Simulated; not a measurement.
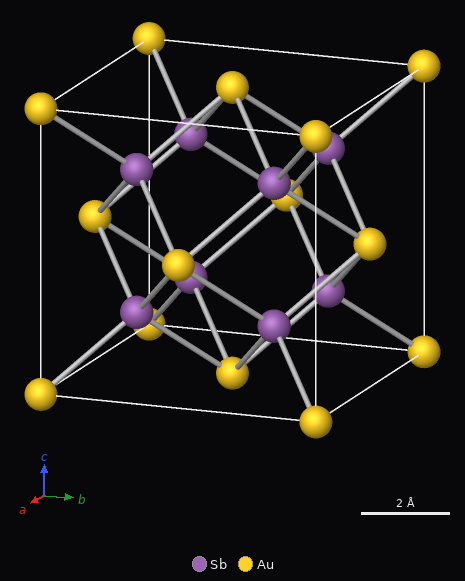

Lattice vibrations of crystalline Sb$_{2}$Au, space group Fm-3m (No. 225), at the zone centre. Style: ball-and-stick. Shown: the conventional cell (4 times the calculation's cell), slightly off an axis. Lengths and directions refer to the drawn axes.

These are results of an electronic-structure code, DFT PBEsol, scalar-relativistic, plane waves, PAW, not measurements.

The input:
```yaml
crystal:
  lattice:
    - [0.0, 3.3872123036, 3.3872123036]
    - [3.3872123036, 0.0, 3.3872123036]
    - [3.3872123036, 3.3872123036, 0.0]
  atoms:
    - { symbol: Sb, position: [0.25, 0.25, 0.25] }
    - { symbol: Sb, position: [0.75, 0.75, 0.75] }
    - { symbol: Au, position: [0.0, 0.0, 0.0] }
basis:
  ecutwfc: 420
kpoints:
  mp_grid: { grid: [12, 12, 12] }
hamiltonian:
  xc: pbesol
scf:
  occupations: { method: fermi_dirac, width: 0.15 }
output:
  eigenvalues: true
phonons:
  method: dfpt
  eigenvectors: true
```

Launched with:
```bash
dft run input.yaml --threads 1 --pin off --max-ram 3072MiB --backend cpu --events-out ev --progress --plain --runs-dir out
```

The frequencies depend somewhat on the k-mesh and the smearing.

Q: Give the spectrum at this point.

A: The calculation's cell holds 3 atoms, so there are 6 optical modes, in 2 levels. The optical modes span T₁u + T₂g. No level is unstable.

| level | symmetry | frequency (cm⁻¹) | activity |
| --- | --- | --- | --- |
| 1 | T₁u | 86 | infrared-active |
| 2 | T₂g | 104 | Raman-active |

In this calculation the crystal has no gap, so free carriers would screen its infrared response.

The modes drawn as arrows (one member of each degenerate set):

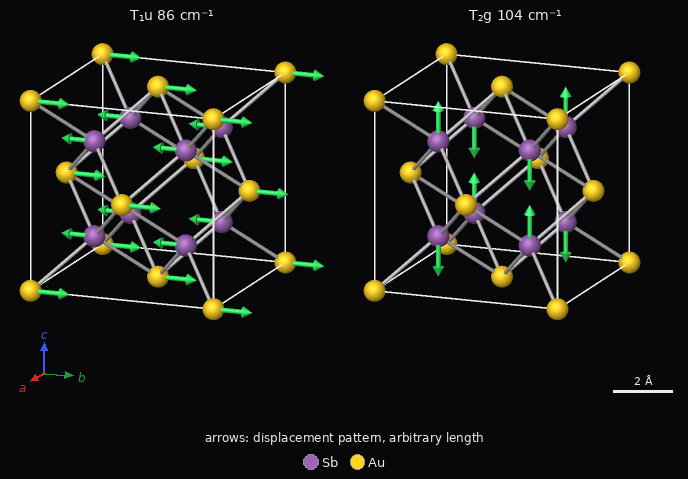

Run time: a run of the PBEsol phonon calculation behind this needed 1.7 min of wall time on one thread of Arm Neoverse V2, with a peak memory of 1.4 GiB. The host was shared with other jobs. The program was a development build.
